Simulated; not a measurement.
Single-point calculation, with input and output: Ti17SnO36 (part 2 of 2)

Ti17SnO36 (defect cell, 54 atoms in the cell); DFT PBE, scalar-relativistic, plane waves, PAW, spin-polarised; cutoff 420 eV, 3×3×1 k-mesh, Gaussian smearing of 0.05 eV, collinear spins. The structure derives from an entry of the Crystallography Open Database.

**Output, continued**
```
  atom  48  O      0.00616132     0.00091218     0.00509462
  atom  49  O      0.00512695    -0.00788166    -0.00944272
  atom  50  O      0.00517717    -0.00120161     0.00207488
  atom  51  O     -0.00809665     0.00866472     0.00598581
  atom  52  O     -0.00664282     0.00896026    -0.00283908
  atom  53  O      0.01725636     0.00114546    -0.00490577
  atom  54  O      0.01712501    -0.01430570    -0.01660114
  max |Σ_I F_I| component: 1.01e-4 eV/Å
--- Band table (eV; the first three rows and the last of 10) ---
  k-point 0 ↑: bands = ["-52.7923", "-52.7590", "-52.7546", "-52.7518", "-52.7503", "-52.7490", "-52.7459", "-52.7392", "-52.7330", "-52.7320", ... 62 levels left out ..., "-17.1033", "-14.1338", "-13.5645", "-13.4077", "-13.3779", "-13.3312", "-13.3029", "-13.2910", "-13.2834", "-13.2792", "-13.1742", "-13.1503", "-13.1312", "-13.1241", "-13.0742", "-13.0599", "-13.0325", "-13.0050", "-12.9498", "-12.9191", "-12.9090", "-12.9030", "-12.9006", "-12.8978", "-12.8836", "-12.8823", "-12.8801", "-12.8754", "-12.8721",
      "-12.8676", "-12.8648", "-12.8643", "-12.8552", "-12.8515", "-12.8464", "-12.8234", "-12.8149", "-3.0913", "-0.7359", "-0.6709", "-0.5587", "-0.3872", "-0.3828", "-0.3814", "-0.3720", "-0.3678", "-0.3570", "-0.3487", "-0.3284", "-0.3250", "-0.3059", "-0.2926", "-0.2516", "-0.2507", "-0.2420", "-0.2343", "-0.2043", "-0.1553", "-0.1498", "-0.1422", "-0.1418", "-0.1213", "-0.1201", "-0.1147", "-0.1023", "-0.0732", "-0.0645", "-0.0530", "-0.0469",
      "-0.0391", "-0.0154", "0.0052", "0.0205", "0.0383", "0.0903", "0.1474", "0.1521", "0.1916", "0.2836", "0.2926", "0.3092", "0.3273", "0.4005", "0.4457", "0.4531", "0.4755", "0.4767", "0.4808", "0.5284", "0.5706", "0.5860", "0.6591", "0.6898", "0.7608", "0.8602", "0.8850", "0.9174", "0.9299", "0.9753", "0.9804", "1.0129", "1.0273", "1.0372", "1.0696", "1.1331", "1.1600", "1.2312", "1.2372", "1.2709",
      "1.3293", "1.3716", "1.4024", "1.5012", "1.5273", "1.5505", "1.5525", "1.6224", "1.6307", "1.6735", "1.6881", "1.7045", "1.7345", "1.7414", "1.7548", "1.8040", "1.8290", "1.8989", "1.9412", "1.9896", "2.0074", "2.0200", "2.0884", "2.1057", "2.1619", "2.1641", "2.1740", "2.1850", "2.2081", "2.2282", "2.2308", "2.3193", "2.3212", "2.3551", "2.3712", "2.3775", "6.0395", "6.2254", "6.2911", "6.3327",
      "6.4200", "6.5706", "6.5735", "6.6503", "6.6649", "6.6904", "6.7230", "6.7468", "6.8334", "6.8352", "6.8763", "6.9026", "6.9070", "6.9319", "6.9854", "7.0104", "7.0635", "7.1278", "7.1296", "7.1870", "7.1934", "7.2533", "7.2807", "7.3563", "7.3921", "7.4116", "7.4562", "7.4927", "7.5280", "7.5825", "7.7092", "7.7352", "7.8141", "7.8276", "7.8673", "7.8922", "7.9264", "7.9332", "8.0006", "8.0285",
      "8.0666", "8.1086", "8.2006", "8.2080", "8.2881", "8.3440", "8.4058", "8.4496", "8.5292", "8.6310", "8.6563"]
  k-point 1 ↑: bands = ["-52.7923", "-52.7590", "-52.7545", "-52.7519", "-52.7503", "-52.7491", "-52.7459", "-52.7392", "-52.7330", "-52.7322", ... 62 levels left out ..., "-17.1033", "-14.1285", "-13.5338", "-13.4214", "-13.3891", "-13.3614", "-13.3503", "-13.3426", "-13.2634", "-13.2232", "-13.1951", "-13.1705", "-13.1037", "-13.0632", "-13.0489", "-13.0343", "-13.0296", "-13.0113", "-12.9581", "-12.9259", "-12.9168", "-12.9036", "-12.8999", "-12.8972", "-12.8922", "-12.8885", "-12.8863", "-12.8827", "-12.8790",
      "-12.8766", "-12.8706", "-12.8641", "-12.8483", "-12.8420", "-12.8398", "-12.8242", "-12.8175", "-3.0902", "-0.7382", "-0.6541", "-0.5770", "-0.4032", "-0.3963", "-0.3882", "-0.3762", "-0.3611", "-0.3495", "-0.3432", "-0.3275", "-0.3135", "-0.2925", "-0.2728", "-0.2542", "-0.2447", "-0.2229", "-0.2073", "-0.1976", "-0.1903", "-0.1752", "-0.1625", "-0.1521", "-0.1313", "-0.1130", "-0.1026", "-0.0901", "-0.0685", "-0.0586", "-0.0422", "-0.0330",
      "-0.0243", "-0.0141", "-0.0017", "0.0276", "0.0939", "0.1258", "0.1449", "0.1677", "0.2389", "0.2562", "0.2909", "0.3167", "0.3217", "0.3467", "0.4102", "0.4344", "0.4489", "0.4890", "0.5088", "0.5396", "0.5554", "0.5998", "0.6199", "0.6352", "0.6880", "0.7201", "0.7904", "0.8112", "0.8864", "0.9395", "0.9497", "1.0443", "1.0670", "1.1156", "1.1561", "1.2108", "1.2358", "1.2857", "1.3273", "1.3371",
      "1.3785", "1.4197", "1.4403", "1.4585", "1.5042", "1.5277", "1.5552", "1.5792", "1.6048", "1.6242", "1.6583", "1.6967", "1.7279", "1.7752", "1.8184", "1.8437", "1.8573", "1.8930", "1.9293", "1.9434", "2.0063", "2.0501", "2.0648", "2.1178", "2.1418", "2.1623", "2.1824", "2.1947", "2.2046", "2.2252", "2.2397", "2.2561", "2.2751", "2.3285", "2.3417", "2.4421", "6.1604", "6.3080", "6.3328", "6.3887",
      "6.4148", "6.4889", "6.5372", "6.5637", "6.6122", "6.6384", "6.6750", "6.6877", "6.7601", "6.7826", "6.8023", "6.8540", "6.9067", "6.9356", "6.9749", "7.0129", "7.0785", "7.1505", "7.1930", "7.2159", "7.2339", "7.2964", "7.3053", "7.3787", "7.4195", "7.4654", "7.5340", "7.5778", "7.5977", "7.6349", "7.6792", "7.7439", "7.7995", "7.8375", "7.8688", "7.8923", "7.9603", "7.9744", "8.0116", "8.0398",
      "8.0906", "8.1566", "8.2116", "8.2514", "8.2682", "8.3278", "8.3761", "8.4609", "8.5457", "8.6251", "8.6866"]
  k-point 2 ↑: bands = ["-52.7923", "-52.7590", "-52.7545", "-52.7519", "-52.7503", "-52.7492", "-52.7458", "-52.7391", "-52.7329", "-52.7322", ... 62 levels left out ..., "-17.1033", "-14.1285", "-13.5339", "-13.4216", "-13.3893", "-13.3602", "-13.3504", "-13.3429", "-13.2648", "-13.2228", "-13.1949", "-13.1699", "-13.1020", "-13.0644", "-13.0503", "-13.0358", "-13.0276", "-13.0116", "-12.9577", "-12.9256", "-12.9129", "-12.9069", "-12.9023", "-12.8968", "-12.8920", "-12.8894", "-12.8876", "-12.8822", "-12.8769",
      "-12.8754", "-12.8692", "-12.8650", "-12.8496", "-12.8427", "-12.8390", "-12.8241", "-12.8175", "-3.0902", "-0.7382", "-0.6537", "-0.5762", "-0.4022", "-0.3950", "-0.3885", "-0.3764", "-0.3617", "-0.3500", "-0.3451", "-0.3263", "-0.3127", "-0.2962", "-0.2728", "-0.2524", "-0.2455", "-0.2210", "-0.2084", "-0.1975", "-0.1910", "-0.1769", "-0.1608", "-0.1514", "-0.1318", "-0.1122", "-0.1029", "-0.0893", "-0.0673", "-0.0602", "-0.0418", "-0.0337",
      "-0.0228", "-0.0142", "-0.0023", "0.0269", "0.0951", "0.1234", "0.1451", "0.1648", "0.2359", "0.2577", "0.2940", "0.3152", "0.3239", "0.3460", "0.4122", "0.4339", "0.4500", "0.4868", "0.5081", "0.5430", "0.5567", "0.5975", "0.6199", "0.6317", "0.6880", "0.7222", "0.7940", "0.8074", "0.8871", "0.9404", "0.9508", "1.0450", "1.0698", "1.1162", "1.1551", "1.2096", "1.2367", "1.2811", "1.3296", "1.3366",
      "1.3783", "1.4226", "1.4379", "1.4592", "1.5025", "1.5269", "1.5559", "1.5771", "1.6055", "1.6263", "1.6601", "1.6927", "1.7298", "1.7756", "1.8196", "1.8423", "1.8547", "1.8911", "1.9287", "1.9463", "2.0052", "2.0510", "2.0615", "2.1199", "2.1425", "2.1636", "2.1820", "2.1952", "2.2073", "2.2239", "2.2405", "2.2567", "2.2741", "2.3276", "2.3405", "2.4421", "6.1599", "6.3069", "6.3347", "6.3908",
      "6.4145", "6.4867", "6.5377", "6.5641", "6.6116", "6.6382", "6.6733", "6.6910", "6.7600", "6.7836", "6.8048", "6.8543", "6.9050", "6.9369", "6.9721", "7.0117", "7.0795", "7.1517", "7.1924", "7.2152", "7.2353", "7.2978", "7.3027", "7.3785", "7.4193", "7.4657", "7.5305", "7.5797", "7.5942", "7.6382", "7.6831", "7.7461", "7.7967", "7.8364", "7.8623", "7.8938", "7.9582", "7.9749", "8.0132", "8.0387",
      "8.0986", "8.1577", "8.2099", "8.2518", "8.2671", "8.3242", "8.3739", "8.4619", "8.5442", "8.6244", "8.6873"]
  k-point 4 ↓: bands = ["-52.7923", "-52.7589", "-52.7545", "-52.7521", "-52.7502", "-52.7492", "-52.7458", "-52.7392", "-52.7329", "-52.7320", ... 62 levels left out ..., "-17.1033", "-14.1295", "-13.5306", "-13.4080", "-13.3712", "-13.3656", "-13.3624", "-13.3393", "-13.2820", "-13.2544", "-13.1981", "-13.1602", "-13.0692", "-13.0648", "-13.0596", "-13.0311", "-13.0229", "-13.0083", "-12.9642", "-12.9248", "-12.9162", "-12.9106", "-12.9064", "-12.8960", "-12.8952", "-12.8910", "-12.8888", "-12.8795", "-12.8766",
      "-12.8752", "-12.8698", "-12.8641", "-12.8468", "-12.8419", "-12.8379", "-12.8237", "-12.8173", "-3.0908", "-0.7307", "-0.6672", "-0.5591", "-0.4070", "-0.3941", "-0.3824", "-0.3803", "-0.3623", "-0.3586", "-0.3472", "-0.3210", "-0.3134", "-0.3066", "-0.2808", "-0.2538", "-0.2466", "-0.2222", "-0.2044", "-0.1917", "-0.1830", "-0.1786", "-0.1522", "-0.1299", "-0.1234", "-0.1101", "-0.1044", "-0.0783", "-0.0753", "-0.0595", "-0.0487", "-0.0308",
      "-0.0295", "-0.0190", "0.0111", "0.0168", "0.0908", "0.1288", "0.1322", "0.1663", "0.2038", "0.2442", "0.2908", "0.3218", "0.3466", "0.3766", "0.3879", "0.4201", "0.4591", "0.4654", "0.5014", "0.5323", "0.5609", "0.5794", "0.6130", "0.6729", "0.6902", "0.7546", "0.7897", "0.8366", "0.8550", "0.9237", "0.9814", "1.0282", "1.0735", "1.1244", "1.1776", "1.1996", "1.2299", "1.2453", "1.3068", "1.3263",
      "1.3529", "1.4219", "1.4667", "1.4802", "1.5053", "1.5455", "1.5551", "1.5748", "1.5972", "1.6050", "1.6843", "1.7350", "1.7529", "1.7753", "1.7921", "1.7950", "1.8586", "1.9108", "1.9140", "1.9801", "1.9952", "2.0201", "2.0558", "2.1404", "2.1617", "2.1682", "2.1919", "2.2022", "2.2057", "2.2243", "2.2387", "2.2450", "2.2708", "2.3161", "2.3506", "2.4241", "6.1473", "6.2864", "6.3580", "6.3818",
      "6.4498", "6.4830", "6.5586", "6.5933", "6.6110", "6.6338", "6.6511", "6.6934", "6.7488", "6.7803", "6.7845", "6.8571", "6.8723", "6.9502", "6.9696", "7.0751", "7.0900", "7.1566", "7.1729", "7.1955", "7.2125", "7.2688", "7.3083", "7.3125", "7.4157", "7.4957", "7.5684", "7.5733", "7.6226", "7.6715", "7.7040", "7.7225", "7.7685", "7.8790", "7.8865", "7.8949", "7.9433", "7.9703", "8.0154", "8.0354",
      "8.0885", "8.1763", "8.1818", "8.2404", "8.2852", "8.3298", "8.3777", "8.4265", "8.5343", "8.6461", "8.7119"]
--- Löwdin populations: 54 sites ---
  site symbol       q [e]    m [muB]
     0     Sn     12.2499    -0.0000
     1     Ti     10.6583    -0.0000
     2     Ti     10.6618     0.0000
     3     Ti     10.6630     0.0000
     4     Ti     10.6591     0.0000
     5     Ti     10.6622     0.0000
     6     Ti     10.6606     0.0000
     7     Ti     10.6669     0.0000
     8     Ti     10.6535    -0.0000
     9     Ti     10.6581     0.0000
    10     Ti     10.6557    -0.0000
    11     Ti     10.6601     0.0000
    12     Ti     10.6563    -0.0000
    13     Ti     10.6603     0.0000
    14     Ti     10.6603     0.0000
    15     Ti     10.6670     0.0000
    16     Ti     10.6536    -0.0000
    17     Ti     10.6580     0.0000
    18      O      6.7192     0.0000
    19      O      6.6264     0.0000
    20      O      6.6240    -0.0000
    21      O      6.6252    -0.0000
    22      O      6.6342     0.0000
    23      O      6.6255    -0.0000
    24      O      6.7116     0.0000
    25      O      6.6228     0.0000
    26      O      6.6311     0.0000
    27      O      6.6280    -0.0000
    28      O      6.6239    -0.0000
    29      O      6.6248    -0.0000
    30      O      6.6274     0.0000
    31      O      6.6280    -0.0000
    32      O      6.6272     0.0000
    33      O      6.6346    -0.0000
    34      O      6.6242    -0.0000
    35      O      6.6231     0.0000
    36      O      6.6338    -0.0000
    37      O      6.6273     0.0000
    38      O      6.6230     0.0000
    39      O      6.6251    -0.0000
    40      O      6.6277    -0.0000
    41      O      6.6275     0.0000
    42      O      6.6247    -0.0000
    43      O      6.6242    -0.0000
    44      O      6.6345     0.0000
    45      O      6.6256    -0.0000
    46      O      6.7188     0.0000
    47      O      6.6256     0.0000
    48      O      6.6306     0.0000
    49      O      6.6291    -0.0000
    50      O      6.6234    -0.0000
    51      O      6.6248    -0.0000
    52      O      6.7106     0.0000
    53      O      6.6233     0.0000
  spilling = 0.003721 (of n_electrons = 434.000000)
--- Bader charges: 54 sites ---
  site symbol  charge [e]  shift [e]    m [muB]
     0     Sn      2.3956     0.0184     0.0000
     1     Ti      2.2036     0.0091     0.0000
     2     Ti      2.2001     0.0090     0.0000
     3     Ti      2.2005     0.0091     0.0000
     4     Ti      2.2023     0.0090     0.0000
     5     Ti      2.2015     0.0090     0.0000
     6     Ti      2.2012     0.0090     0.0000
     7     Ti      2.1987     0.0092     0.0000
     8     Ti      2.1989     0.0091     0.0000
     9     Ti      2.2041     0.0090     0.0000
    10     Ti      2.1997     0.0090     0.0000
    11     Ti      2.2017     0.0090     0.0000
    12     Ti      2.1995     0.0091     0.0000
    13     Ti      2.2016     0.0090     0.0000
    14     Ti      2.2014     0.0090     0.0000
    15     Ti      2.1986     0.0092     0.0000
    16     Ti      2.1989     0.0091     0.0000
    17     Ti      2.2042     0.0090     0.0000
    18      O     -1.1431     0.0070     0.0000
    19      O     -1.1004     0.0045     0.0000
    20      O     -1.0983     0.0045     0.0000
    21      O     -1.1004     0.0046     0.0000
    22      O     -1.1083     0.0044     0.0000
    23      O     -1.0998     0.0046     0.0000
    24      O     -1.1364     0.0068     0.0000
    25      O     -1.0970     0.0046     0.0000
    26      O     -1.1052     0.0045     0.0000
    27      O     -1.1023     0.0045     0.0000
    28      O     -1.0991     0.0045     0.0000
    29      O     -1.0999     0.0045     0.0000
    30      O     -1.1021     0.0045     0.0000
    31      O     -1.1040     0.0045     0.0000
    32      O     -1.1029     0.0046     0.0000
    33      O     -1.1080     0.0044     0.0000
    34      O     -1.0988     0.0046     0.0000
    35      O     -1.1005     0.0046     0.0000
    36      O     -1.1070     0.0044     0.0000
    37      O     -1.1032     0.0046     0.0000
    38      O     -1.1002     0.0046     0.0000
    39      O     -1.0996     0.0045     0.0000
    40      O     -1.1034     0.0045     0.0000
    41      O     -1.1025     0.0045     0.0000
    42      O     -1.0991     0.0045     0.0000
    43      O     -1.0995     0.0046     0.0000
    44      O     -1.1089     0.0044     0.0000
    45      O     -1.0995     0.0046     0.0000
    46      O     -1.1429     0.0070     0.0000
    47      O     -1.0996     0.0045     0.0000
    48      O     -1.1048     0.0045     0.0000
    49      O     -1.1033     0.0045     0.0000
    50      O     -1.0987     0.0046     0.0000
    51      O     -1.1001     0.0045     0.0000
    52      O     -1.1354     0.0069     0.0000
    53      O     -1.0975     0.0046     0.0000
  estimated error of the sums over rays = 5.3e-4 e
```

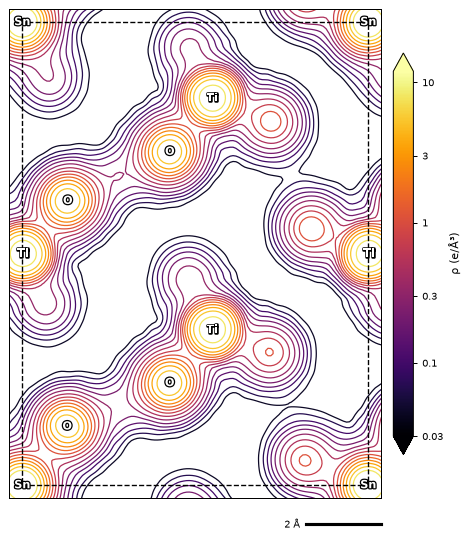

Fig. 1: Valence electron density on the (010) plane of the calculation cell. The section cuts through Sn, Ti and O sites. Ti–O (1.82 Å): ρ is about 1 e/Å³ halfway. Sn–O (1.96 Å): ρ is about 0.83 e/Å³ halfway. Away from the nuclei the density in this plane falls to 0.004 e/Å³ at its lowest. In a PAW calculation such maps are meaningful between the atoms, not at the nuclei.

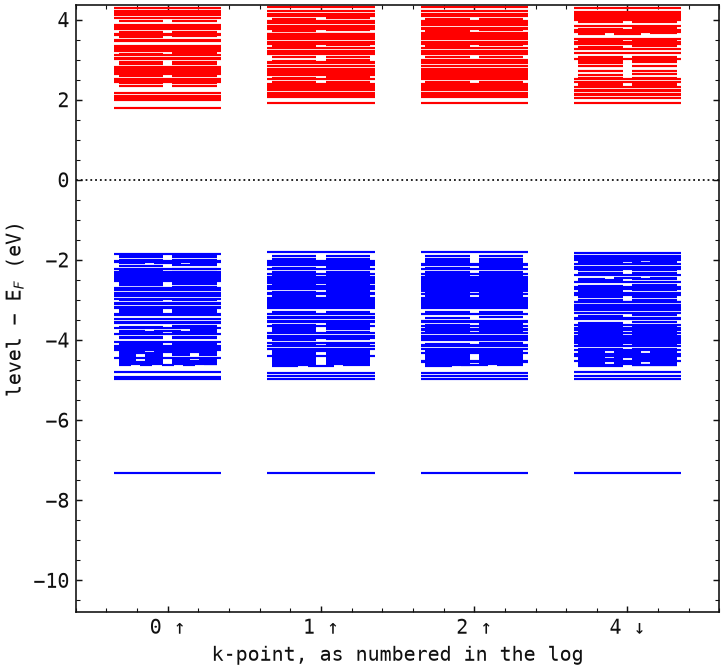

Fig. 2: Kohn–Sham levels near the Fermi level (dotted) at the few k-points that the log prints; levels within 0.02 eV of each other stand side by side. Among these points the highest filled and lowest empty levels are 3.60 eV apart, which is the gap on the mesh.

**Summary**

- outcome: converged
- electrons treated: 434
- free energy: −69013.6028 eV
- Fermi energy: 4.241 eV
- gap on the k-point mesh: 3.60 eV
- net moment of the cell: 0.00 μB
- integrated absolute moment: 0.00 μB
- largest force (length of the vector): 0.055 eV/Å
- hardware: 8 threads of Arm Neoverse V2, 24 GiB of memory available, shared host
- wall time: 3.3 min (CPU time 25 min)
- peak memory: 8.6 GiB

**Notes**

The program warns: starting moments were lost or changed.
